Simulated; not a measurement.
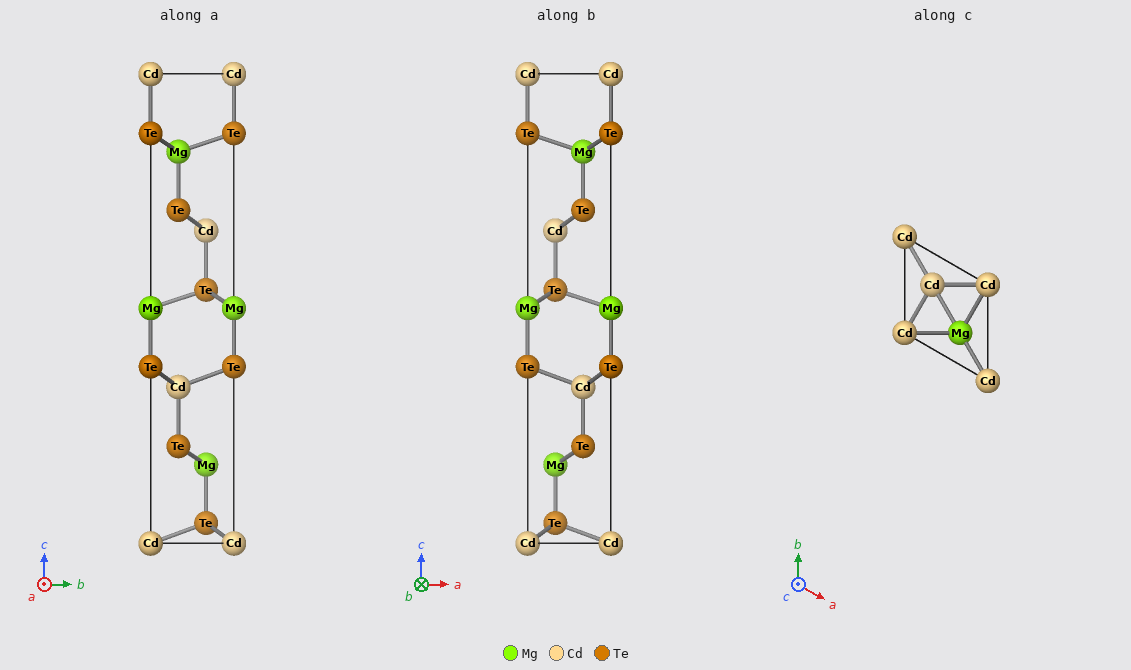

The crystal in a ball-and-stick representation, seen along the a axis, along the b axis and along the c axis. The lines enclose the conventional unit cell; boundary atoms appear with their images.

Cell dimensions are a = 4.647 Å, b = 4.647 Å, c = 22.681 Å, α = 90.00°, β = 90.00°, γ = 120.00°.

The composition is MgCdTe₂.

> Give the crystal system and centring.

Rhombohedral (trigonal R) lattice; the crystal system is trigonal.

> Which space group does it belong to?

R3m (No. 160), with Mg on 3a, Cd on 3a, Te on 3a and Te on 3a.

> Which atoms are bonded to Mg?

Each Mg has four Te in a tetrahedral arrangement at about 2.8 Å.

> Describe the environment of the Cd atoms.

Each Cd has four Te in a tetrahedral arrangement at about 2.9 Å.

> How far does the bonding extend?

The bonds build a three-dimensional framework.

The model was built from a structure listed in the Materials Project. Relaxation method: DFT PBE, scalar-relativistic, plane waves, PAW.

Timing: a run of the PBE cell relaxation behind this (4 atoms in its input) took 66 s of wall time on one thread of Intel Xeon Platinum 8375C (Ice Lake), with a peak memory of 0.51 GiB. The host was shared with other jobs. The program was a development build.
